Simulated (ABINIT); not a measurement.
# Phonon bands calculation, with input and output: Ti (part 1 of 3)

System: Ti (Fm-3m, 1 atom in the cell).
Method: Kohn-Sham DFT of a periodic cell, LDA, PseudoDojo NC SR LDA v0.4.1 standard, no spin polarisation (ABINIT 10.8.3).

The structure derives from an entry of the Crystallography Open Database.

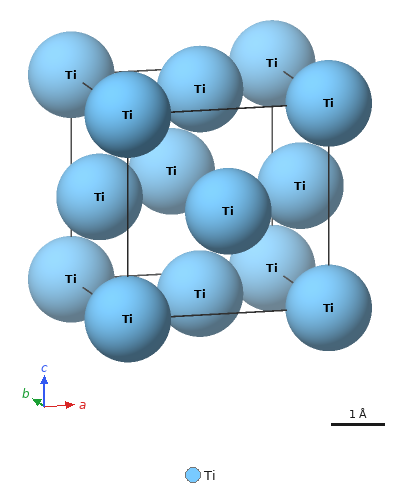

**Figure 1.** The structure (spheres-only view of the cell 4 times as large as that of the calculation, set on its symmetry axes, seen slightly off an axis). An atom can appear more than once, as a periodic image.

Key numbers:

| quantity | value |
| --- | --- |
| outcome | converged |
| space group (tolerance 0.01 Å) | Fm-3m (225) |
| electrons treated | 12 |
| free energy | −1614.8288 eV |
| Fermi energy | 10.561 eV |
| gap on the k-point mesh | none (metallic) |
| pressure | 0.13 GPa |
| largest force (length of the vector) | under 0.001 eV/Å |
| hardware | 4 threads of Arm Neoverse N1, 24 GiB of memory available, shared host |
| wall time | 7.3 min (CPU time 29 min) |
| peak memory | 1.2 GiB |

Further notes kept with the run: chneut/=0 not allowed with q/=0 => chneut reset to 0 locally; asr/=0 not allowed with q/=0 => asr reset to 0 locally. Points of doubt noted for this run: k mesh coarse for metal response.

Input:
```
# Datasets
ndtset 4

# Pseudopotentials
pp_dirpath "./"
pseudos "Ti.upf"

# Structure
acell 3*1.0
rprim
     0.0000000000     3.7799427277     3.7799427277
     3.7799427277     0.0000000000     3.7799427277
     3.7799427277     3.7799427277     0.0000000000
ntypat 1
znucl 22
natom 1
typat 1
chkprim 0
chksymtnons 0
tolsym 1.0e-6
xred
            0.0            0.0            0.0

# Plane-wave basis
ecut 42.0
ecutsm 0.5

# k points
ngkpt 10 10 10
nshiftk 1
shiftk 0.0 0.0 0.0

# Exchange and correlation
ixc 7

# Bands and occupations
nband 14
occopt 4
tsmear 0.00499791

# SCF cycle
nstep 80

# Output
prteig 0
prtebands 0
prtwf 0
prtden 0
prtpot 0

# Dataset 1: ground state
kptopt1 1
tolvrs1 1.0e-15
prtwf1 1
tolwfr1 1.0e-14
nbdbuf1 4
nline1 6

# Dataset 2: response at q = 0 to atomic displacements
rfphon2 1
rfatpol2 1 1
rfdir2 1 1 1
getwfk2 1
kptopt2 2
nqpt2 1
qpt2 0.0 0.0 0.0
tolvrs2 1.0e-8

# Dataset 3: atomic displacements at q = 0.5 0.0 0.0
rfphon3 1
rfatpol3 1 1
rfdir3 1 1 1
getwfk3 1
kptopt3 3
nqpt3 1
qpt3 1/2 0.0 0.0
tolvrs3 1.0e-8

# Dataset 4: atomic displacements at q = 0.5 0.5 0.0
rfphon4 1
rfatpol4 1 1
rfdir4 1 1 1
getwfk4 1
kptopt4 3
nqpt4 1
qpt4 1/2 1/2 0.0
tolvrs4 1.0e-8
```

File mrgddb.in:
```
merged_DDB
Ti
4
runo_DS1_DDB
runo_DS2_DDB
runo_DS3_DDB
runo_DS4_DDB
```

File anaddb.abi:
```
ddb_filepath "merged_DDB"
output_file "anaddb.abo"
outdata_prefix "ana"
asr 2
chneut 0
dipdip 0
dieflag 0
enunit 0
ifcflag 1
brav 1
ngqpt 2 2 2
nqshft 1
q1shft 0.0 0.0 0.0
nqpath 10
ndivsm 6
qpath
     0.0000000000     0.0000000000     0.0000000000
     0.5000000000     0.0000000000     0.5000000000
     0.5000000000     0.2500000000     0.7500000000
     0.3750000000     0.3750000000     0.7500000000
     0.0000000000     0.0000000000     0.0000000000
     0.5000000000     0.5000000000     0.5000000000
     0.6250000000     0.2500000000     0.6250000000
     0.5000000000     0.2500000000     0.7500000000
     0.5000000000     0.5000000000     0.5000000000
     0.3750000000     0.3750000000     0.7500000000
prtdos 2
ng2qpt 20 20 20
dosdeltae 2.0e-5
```

Launched with:
```bash
mpirun --bind-to none -np 4 abinit run.abi > log 2>&1
mrgddb < mrgddb.in > mrgddb.log 2>&1
anaddb anaddb.abi > anaddb.log 2>&1
```

The program's output:
```
.Version 10.8.3 of ABINIT
 DATASET    1 : space group Fm -3 m (#225); Bravais cF (face-center cubic)
================================================================================
 Values of the parameters that define the memory need for DATASET  1.
     intxc =       0    ionmov =       0      iscf =       7    lmnmax =       6
     lnmax =       6     mgfft =      32  mpssoang =       3    mqgrid =    3001
     natom =       1  nloc_mem =       1    nspden =       1   nspinor =       1
    nsppol =       1      nsym =      48    n1xccc =    2501    ntypat =       1
    occopt =       4   xclevel =       1
       mpw =        1422          nfft =       32768          nkpt =          47
================================================================================
================================================================================

 DATASET    2 : space group Fm -3 m (#225); Bravais cF (face-center cubic)
================================================================================
 Values of the parameters that define the memory need for DATASET  2 (RF).
     intxc =       0      iscf =       7    lmnmax =       6     lnmax =       6
     mgfft =      32  mpssoang =       3    mqgrid =    3001     natom =       1
  nloc_mem =       1    nspden =       1   nspinor =       1    nsppol =       1
      nsym =      48    n1xccc =    2501    ntypat =       1    occopt =       4
   xclevel =       1
      nfft =       32768          nkpt =         504
================================================================================
================================================================================

 DATASET    3 : space group Fm -3 m (#225); Bravais cF (face-center cubic)
================================================================================
 Values of the parameters that define the memory need for DATASET  3 (RF).
     intxc =       0      iscf =       7    lmnmax =       6     lnmax =       6
     mgfft =      32  mpssoang =       3    mqgrid =    3001     natom =       1
  nloc_mem =       1    nspden =       1   nspinor =       1    nsppol =       1
      nsym =      48    n1xccc =    2501    ntypat =       1    occopt =       4
   xclevel =       1
      nfft =       32768          nkpt =        1000
================================================================================
================================================================================

 DATASET    4 : space group Fm -3 m (#225); Bravais cF (face-center cubic)
================================================================================
 Values of the parameters that define the memory need for DATASET  4 (RF).
     intxc =       0      iscf =       7    lmnmax =       6     lnmax =       6
     mgfft =      32  mpssoang =       3    mqgrid =    3001     natom =       1
  nloc_mem =       1    nspden =       1   nspinor =       1    nsppol =       1
      nsym =      48    n1xccc =    2501    ntypat =       1    occopt =       4
   xclevel =       1
      nfft =       32768          nkpt =        1000
================================================================================
================================================================================

--------------------------------------------------------------------------------
------------- Echo of variables that govern the present computation ------------
--------------------------------------------------------------------------------
 -outvars: echo values of preprocessed input variables --------
            acell      1.0000000000E+00  1.0000000000E+00  1.0000000000E+00 Bohr
              amu      4.78800000E+01
          chkprim           0
      chksymtnons           0
             ecut      4.20000000E+01 Hartree
           ecutsm      5.00000000E-01 Hartree
           getwfk1          0
           getwfk2          1
           getwfk3          1
           getwfk4          1
                       outvar_i_n : Printing only first  50 k-points.
              ixc           7
           jdtset        1    2    3    4
                       outvar_i_n : Printing only first  50 k-points.
           kptopt1          1
           kptopt2          2
           kptopt3          3
           kptopt4          3
         kptrlatt       10    0    0      0   10    0      0    0   10
          kptrlen      5.34564627E+01
            natom           1
            nband1         14
            nband2         14
            nband3         14
            nband4         14
           nbdbuf1          4
           nbdbuf2          2
           nbdbuf3          2
           nbdbuf4          2
           ndtset           4
            ngfft          32      32      32
             nkpt1         47
             nkpt2        504
             nkpt3       1000
             nkpt4       1000
            nline1          6
            nline2          4
            nline3          4
            nline4          4
             nqpt1          0
             nqpt2          1
             nqpt3          1
             nqpt4          1
            nstep          80
             nsym          48
           ntypat           1
                       prtocc : prtvol=0, do not print more k-points.
                       prtocc : prtvol=0, do not print more k-points.
                       prtocc : prtvol=0, do not print more k-points.
           occopt           4
        optdriver1          0
        optdriver2          1
        optdriver3          1
        optdriver4          1
           prtden           0
        prtebands           0
           prteig           0
            prtwf1          1
            prtwf2          0
            prtwf3          0
            prtwf4          0
              qpt1     0.00000000E+00  0.00000000E+00  0.00000000E+00
              qpt2     0.00000000E+00  0.00000000E+00  0.00000000E+00
              qpt3     5.00000000E-01  0.00000000E+00  0.00000000E+00
              qpt4     5.00000000E-01  5.00000000E-01  0.00000000E+00
           rfphon1          0
           rfphon2          1
           rfphon3          1
           rfphon4          1
            rprim      0.0000000000E+00  3.7799427277E+00  3.7799427277E+00
                       3.7799427277E+00  0.0000000000E+00  3.7799427277E+00
                       3.7799427277E+00  3.7799427277E+00  0.0000000000E+00
          spgroup         225
           tolsym      1.00000000E-06
           tolvrs1     1.00000000E-15
           tolvrs2     1.00000000E-08
           tolvrs3     1.00000000E-08
           tolvrs4     1.00000000E-08
           tolwfr1     1.00000000E-14
           tolwfr2     0.00000000E+00
           tolwfr3     0.00000000E+00
           tolwfr4     0.00000000E+00
           tsmear      4.99791000E-03 Hartree
            typat      1
                       outvars : Printing only first  50 k-points.
            znucl       22.00000

================================================================================

 chkinp: Checking input parameters for consistency, jdtset=   1.

 chkinp: Checking input parameters for consistency, jdtset=   2.

 chkinp: Checking input parameters for consistency, jdtset=   3.

 chkinp: Checking input parameters for consistency, jdtset=   4.

================================================================================
== DATASET  1 ==================================================================

--- !DatasetInfo
iteration_state: {dtset: 1, }
dimensions: {natom: 1, nkpt: 47, mband: 14, nsppol: 1, nspinor: 1, nspden: 1, mpw: 1422, }
cutoff_energies: {ecut:  42.0, pawecutdg:  -1.0, }
electrons: {nelect:   1.20000000E+01, charge:   0.00000000E+00, occopt:   4.00000000E+00, tsmear:   4.99791000E-03, }
meta: {optdriver: 0, ionmov: 0, optcell: 0, iscf: 7, paral_kgb: 0, }
...

 Exchange-correlation functional for the present dataset will be:
  LDA: Perdew-Wang 92 LSD fit to Ceperley-Alder data - ixc=7
  J.P.Perdew and Y.Wang, PRB 45, 13244 (1992)

 Real(R)+Recip(G) space primitive vectors, cartesian coordinates (Bohr,Bohr^-1):
 R(1)=  0.0000000  3.7799427  3.7799427  G(1)= -0.1322771  0.1322771  0.1322771
 R(2)=  3.7799427  0.0000000  3.7799427  G(2)=  0.1322771 -0.1322771  0.1322771
 R(3)=  3.7799427  3.7799427  0.0000000  G(3)=  0.1322771  0.1322771 -0.1322771
 Unit cell volume ucvol=  1.0801539E+02 bohr^3
 Angles (23,13,12)=  6.00000000E+01  6.00000000E+01  6.00000000E+01 degrees

 getcut: wavevector=  0.0000  0.0000  0.0000  ngfft=  32  32  32
         ecut(hartree)=     42.000   => boxcut(ratio)=   2.05192

--- Pseudopotential description ------------------------------------------------
- pspini: atom type   1  psp file is ./Ti.upf
  22.00000  12.00000  180309                  znucl, zion, pspdat
12 -1012 2 -1 1568                            pspcod,pspxc,lmax,lloc,mmax
     nproj     2     2     2

   1.78123585E+02                                ecore*ucvol(ha*bohr**3)
--------------------------------------------------------------------------------

================================================================================

--- !BeginCycle
iteration_state: {dtset: 1, }
solver: {iscf: 7, nstep: 80, nline: 6, wfoptalg: 0, }
tolerances: {tolwfr: 1.00E-14, tolvrs: 1.00E-15, }
...

     iter   Etot(hartree)      deltaE(h)  residm     vres2
 ETOT  1  -59.315628886991    -5.932E+01 8.247E-02 3.756E+01
 ETOT  2  -59.337348586653    -2.172E-02 2.516E-06 2.726E+01
 ETOT  3  -59.343862430345    -6.514E-03 2.767E-04 9.928E-03
 ETOT  4  -59.343865470632    -3.040E-06 1.371E-07 4.087E-04
 ETOT  5  -59.343865572175    -1.015E-07 4.034E-09 1.276E-06
 ETOT  6  -59.343865572514    -3.385E-10 9.456E-12 1.918E-08
 ETOT  7  -59.343865572519    -5.208E-12 1.882E-13 2.516E-10
 ETOT  8  -59.343865572518     1.016E-12 9.819E-15 7.551E-12
 ETOT  9  -59.343865572517     7.390E-13 9.899E-15 2.878E-13
 ETOT 10  -59.343865572519    -1.350E-12 9.972E-15 6.020E-15
 ETOT 11  -59.343865572518     6.750E-13 9.929E-15 1.111E-17

 At SCF step   11  max residual=  9.93E-15 < tolwfr=  1.00E-14 AND vres2   =  1.11E-17 < tolvrs=  1.00E-15 =>converged.

 Cartesian components of stress tensor (hartree/bohr^3)
  sigma(1 1)= -4.48853653E-06  sigma(3 2)=  0.00000000E+00
  sigma(2 2)= -4.48853653E-06  sigma(3 1)=  0.00000000E+00
  sigma(3 3)= -4.48853653E-06  sigma(2 1)=  0.00000000E+00

--- !ResultsGS
iteration_state: {dtset: 1, }
comment   : Summary of ground state results
lattice_vectors:
- [  0.0000000,   3.7799427,   3.7799427, ]
- [  3.7799427,   0.0000000,   3.7799427, ]
- [  3.7799427,   3.7799427,   0.0000000, ]
lattice_lengths: [   5.34565,    5.34565,    5.34565, ]
lattice_angles: [ 60.000,  60.000,  60.000, ] # degrees, (23, 13, 12)
lattice_volume:   1.0801539E+02
convergence: {deltae:  6.750E-13, res2:  1.111E-17, residm:  9.929E-15, diffor: null, }
etotal    :  -5.93438656E+01
entropy   :   0.00000000E+00
fermie    :   3.88097195E-01
cartesian_stress_tensor: # hartree/bohr^3
- [ -4.48853653E-06,   0.00000000E+00,   0.00000000E+00, ]
- [  0.00000000E+00,  -4.48853653E-06,   0.00000000E+00, ]
- [  0.00000000E+00,   0.00000000E+00,  -4.48853653E-06, ]
pressure_GPa:   1.3206E-01
xred      :
- [  0.0000E+00,   0.0000E+00,   0.0000E+00, Ti]
cartesian_forces: # hartree/bohr
- [ -0.00000000E+00,  -0.00000000E+00,  -0.00000000E+00, ]
force_length_stats: {min:   0.00000000E+00, max:   0.00000000E+00, mean:   0.00000000E+00, }
...

 Integrated electronic density in atomic spheres:
 ------------------------------------------------
 Atom  Sphere_radius  Integrated_density
    1        2.00000          9.58112823
================================================================================

 ----iterations are completed or convergence reached----

 Mean square residual over all n,k,spin=   66.842E-16; max=  99.288E-16
 reduced coordinates (array xred) for    1 atoms
       0.000000000000      0.000000000000      0.000000000000
 rms dE/dt=  0.0000E+00; max dE/dt=  0.0000E+00; dE/dt below (all hartree)
    1       0.000000000000      0.000000000000      0.000000000000

 cartesian coordinates (angstrom) at end:
    1      0.00000000000000     0.00000000000000     0.00000000000000

 cartesian forces (hartree/bohr) at end:
    1     -0.00000000000000    -0.00000000000000    -0.00000000000000
 frms,max,avg= 0.0000000E+00 0.0000000E+00   0.000E+00  0.000E+00  0.000E+00 h/b

 cartesian forces (eV/Angstrom) at end:
    1     -0.00000000000000    -0.00000000000000    -0.00000000000000
 frms,max,avg= 0.0000000E+00 0.0000000E+00   0.000E+00  0.000E+00  0.000E+00 e/A
 length scales=  1.000000000000  1.000000000000  1.000000000000 bohr
              =  0.529177210544  0.529177210544  0.529177210544 angstroms
 Fermi (or HOMO) energy (hartree) =   0.38810   Average Vxc (hartree)=  -0.45180
 Eigenvalues (hartree) for nkpt=  47  k points:
 kpt#   1, nband= 14, wtk=  0.00100, kpt=  0.0000  0.0000  0.0000 (reduced coord)
  -1.66811   -0.78839   -0.78839   -0.78839    0.16169    0.42186    0.42186    0.42186
   0.48815    0.48815    0.97137    1.14745    1.14745    1.14745
      occupation numbers for kpt#   1
   2.00000    2.00000    2.00000    2.00000    2.00000    0.00000    0.00000    0.00000
   0.00000    0.00000    0.00000    0.00000    0.00000    0.00000
 prteigrs : prtvol=0 or 1, do not print more k-points.

--- !EnergyTerms
iteration_state     : {dtset: 1, }
comment             : Components of total free energy in Hartree
kinetic             :  2.36042552267528E+01
hartree             :  1.15676529206946E+01
xc                  : -8.65897905039419E+00
Ewald energy        : -4.36660146881456E+01
psp_core            :  1.64905740074467E+00
local_psp           : -4.41399577620487E+01
non_local_psp       :  3.00020337481687E-01
internal            : -5.93439656149148E+01
'-kT*entropy'       :  1.00042396662113E-04
total_energy        : -5.93438655725181E+01
total_energy_eV     : -1.61482884742336E+03
band_energy         : -6.82536629368776E+00
...

 Cartesian components of stress tensor (hartree/bohr^3)
  sigma(1 1)= -4.48853653E-06  sigma(3 2)=  0.00000000E+00
  sigma(2 2)= -4.48853653E-06  sigma(3 1)=  0.00000000E+00
  sigma(3 3)= -4.48853653E-06  sigma(2 1)=  0.00000000E+00

-Cartesian components of stress tensor (GPa)         [Pressure=  1.3206E-01 GPa]
- sigma(1 1)= -1.32057304E-01  sigma(3 2)=  0.00000000E+00
- sigma(2 2)= -1.32057304E-01  sigma(3 1)=  0.00000000E+00
- sigma(3 3)= -1.32057304E-01  sigma(2 1)=  0.00000000E+00

================================================================================
== DATASET  2 ==================================================================

--- !DatasetInfo
iteration_state: {dtset: 2, }
dimensions: {natom: 1, nkpt: 504, mband: 14, nsppol: 1, nspinor: 1, nspden: 1, mpw: 1422, }
cutoff_energies: {ecut:  42.0, pawecutdg:  -1.0, }
electrons: {nelect:   1.20000000E+01, charge:   0.00000000E+00, occopt:   4.00000000E+00, tsmear:   4.99791000E-03, }
meta: {optdriver: 1, rfphon: 1, }
...

 mkfilename : getwfk/=0, take file _WFK from output of DATASET   1.
```
